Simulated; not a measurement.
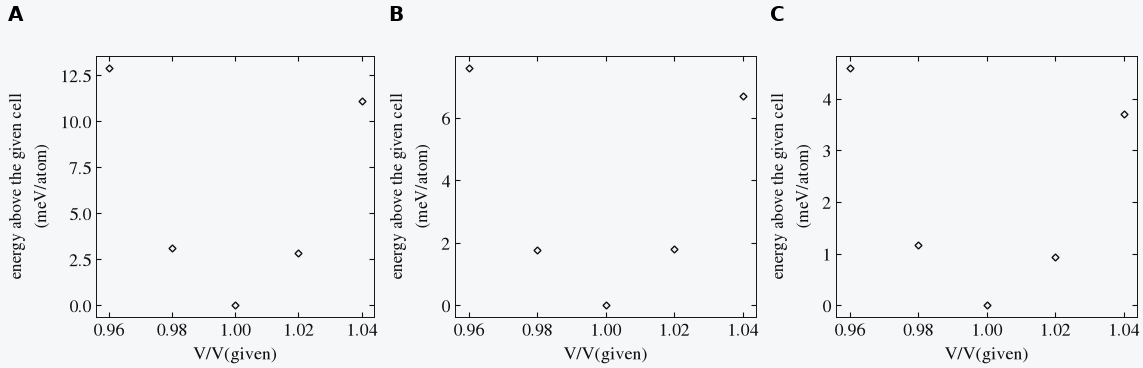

Each panel shows the energy above the given cell against V/V(given) for one of these solids: InTe, Pm-3m (No. 221), 33.4 Å³/atom; P₂W, C2/m (No. 12), 15.8 Å³/atom; SbAs, R-3m (No. 166), 27.0 Å³/atom.

Method: plane-wave density functional theory, PAW datasets, Gaussian smearing 0.05 eV: equation of state, the given zero-pressure cell scaled in volume with shape and atoms relaxed. Level: BLYP, no spin polarisation. The state reached is without moments.

Q: Match the panels to the solids.

A: A is P₂W (energy above the given cell from 0.00 meV/atom to 12.92 meV/atom); B is SbAs (energy above the given cell from 0.00 meV/atom to 7.61 meV/atom); C is InTe (energy above the given cell from 0.00 meV/atom to 4.60 meV/atom).

For InTe, limits of the calculation: no spin-orbit coupling, which matters for these elements.

For P₂W, limits of the calculation: no spin-orbit coupling, which matters for these elements.

For SbAs, limits of the calculation: no spin-orbit coupling, which matters for these elements.

Wall-clock times, where recorded: BLYP single point (5 runs, 2 atoms), 0.55 to 0.57 s each on 4 threads of Arm Neoverse V2; BLYP fixed-volume relaxation (10 runs, 2 to 6 atoms), 2.3 to 21 s each on 4 threads of Arm Neoverse V1. Each time covers all that its run computed. The hosts were shared, so the times are rough. The program was a development build.
